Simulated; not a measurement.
Consider NbPd₂.

Space group Immm. The cell comes from a database of computed structures, not from a measurement.

```
CELL_PARAMETERS angstrom
2.83523 0.00000 0.00000
0.00000 3.94458 0.00000
0.00000 0.00000 8.44093
ATOMIC_POSITIONS crystal
Nb 0.50000 0.50000 0.50000
Nb 0.00000 0.00000 0.00000
Pd 0.00000 0.00000 0.66658
Pd 0.50000 0.50000 0.16658
Pd 0.50000 0.50000 0.83342
Pd 0.00000 0.00000 0.33342
```

Method: DFT PBE, scalar-relativistic, plane waves, PAW.

What makes up the frontier states of this crystal?

Answer. The calculation finds no gap at the Fermi level. The states at the Fermi level: Nb 4d (60 %) and Pd 4d (30 %) by Löwdin projection on a minimal orbital set; in space Pd about 55 % and Nb about 45 %. The two measures disagree here: the projection uses a minimal set of atomic orbitals, while the spatial cells share out diffuse density by volume.

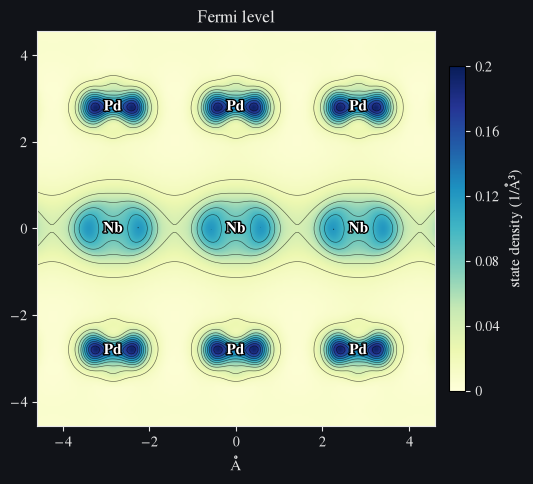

Computed densities of these states (window −0.25 to +0.25 eV about the Fermi level) on the (010) plane of the conventional cell.

In a PAW calculation such maps are meaningful between the atoms, not at the nuclei.

Run times: of two timed runs behind this (inputs of 3 atoms), the shorter took 28 s of wall time and the longer 59 s, on one thread of Arm Neoverse N1. Launch command: `dft run input.yaml --threads 1 --pin off --max-ram 2560MiB --backend cpu --events-out ev --progress --plain --runs-dir out`. The hosts were shared with other jobs. The program was a development build.
